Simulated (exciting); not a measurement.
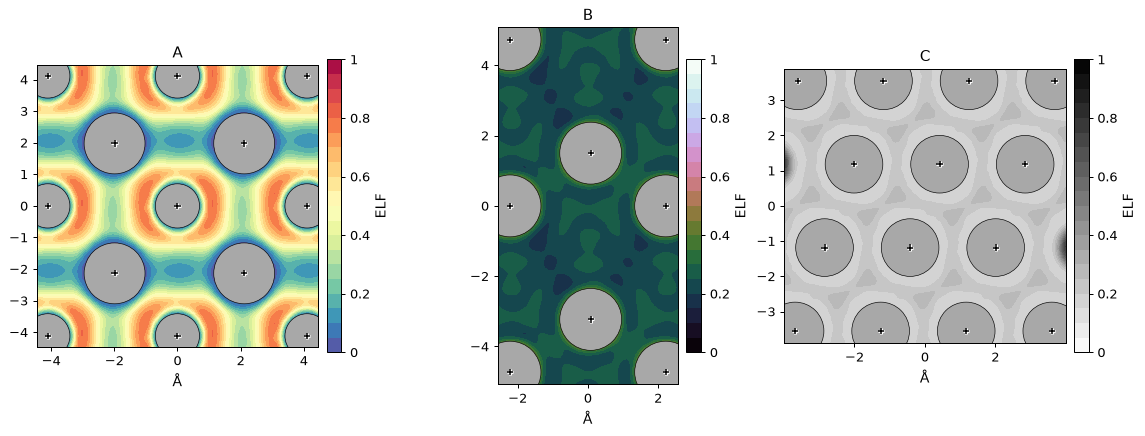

The electron localisation function of 3 systems, each on a plane through atoms (crosses mark nuclei in the plane; grey discs cover the cores).

The calculation used Kohn-Sham DFT of a periodic cell, PBEsol, all-electron LAPW+lo, shipped species files (exciting).

System 1: Cu, the (011̄) plane of the conventional cell. Space group P-1; a cell that goes back to a database of computed crystals (as listed there, or changed since), not necessarily the ambient phase.

System 2: MgSi, the (110) plane of the conventional cell. Space group P1; a cell that goes back to a database of computed crystals (as listed there, or changed since), not necessarily the ambient phase.

```xyz
2
Lattice="2.9084 0.0000 0.0000 0.0000 2.9084 0.0000 0.0000 0.0000 4.1034" Properties=species:S:1:pos:R:3 pbc="T T T"
Si    1.4730    1.3973    2.0029
Mg    2.8956    0.0234    0.0126
```

System 3: Rh, the (110) plane of the conventional cell. Space group P-1; a cell that goes back to a database of computed crystals (as listed there, or changed since), not necessarily the ambient phase; not relaxed (largest force 0.8 eV/Å).

```xyz
2
Lattice="2.7310 0.0000 0.0000 -1.3655 2.3651 0.0000 0.0000 0.0000 4.4285" Properties=species:S:1:pos:R:3 pbc="T T T"
Rh    2.0668    0.3504    1.0663
Rh   -0.7013    2.0147    3.3622
```

Match each panel to its system.

Panel A is system 2, MgSi: the plane holds Si and Mg. Mg–Si (2.81 Å): the ELF peaks at about 0.75 in the valence shell of Si, 1.1 Å from its nucleus, and is about 0.65 at the midpoint. Panel B is system 3, Rh: the plane holds Rh. Rh–Rh (2.61 Å): the ELF is about 0.30 at the midpoint: no shared electron pair shows on this line. Panel C is system 1, Cu: the plane holds Cu. Cu–Cu (2.43 Å): the ELF is about 0.20 at the midpoint; no localised pair shows between them.

Cost: 3 timed runs behind this (PBEsol single point) needed 12 to 20 min of wall time each, on one thread of Arm Neoverse V1. Launch command: `OMP_NUM_THREADS=1 exciting_smp`. The hosts were shared with other jobs, which can slow a run.
